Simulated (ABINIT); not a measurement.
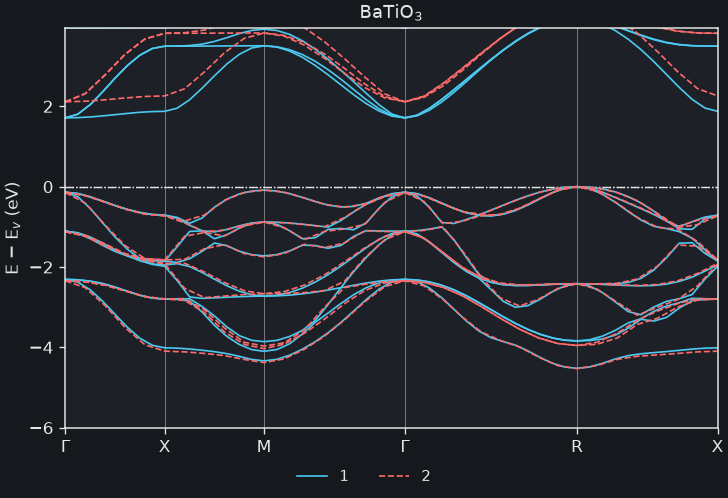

Band structures of cubic perovskite-type BaTiO3, space group Pm-3m (No. 221), 5 atoms in the cell (cubic a = 4.006 Å), by two methods on the same cell. Each is counted from its own valence-band top.

### Which curve is which? The methods: r2SCAN, PBEsol.

1 is PBEsol; 2 is r2SCAN. PBEsol gives a gap of 1.71 eV along the path and r2SCAN gives a gap of 2.11 eV along the path.

Settings. PBEsol: JTH PAW PBE v2.0, no spin polarisation, no spin-orbit coupling, 7×7×7 k mesh, 626 eV cutoff, Fermi-Dirac smearing of 0.05 eV (ABINIT 10.8.3 (patched build)). r2SCAN: JTH PAW PBE v2.0, no spin polarisation, no spin-orbit coupling, 7×7×7 k mesh, 762 eV cutoff, Fermi-Dirac smearing of 0.05 eV (ABINIT 10.8.3 (patched build)).

The PAW data sets were made with another functional. LDA, GGA and most meta-GGA functionals understate gaps. BaTiO3 is cubic only at high temperature; at room temperature it is distorted.

Wall-clock times with 5 atoms in the input: PBEsol band structure, 2.9 min on one thread of Arm Neoverse V2; r2SCAN band structure, 4.8 min on one thread of Intel Xeon 6975P-C (Granite Rapids). This isn't a like-for-like benchmark. The hosts were shared with other jobs, which can slow a run.
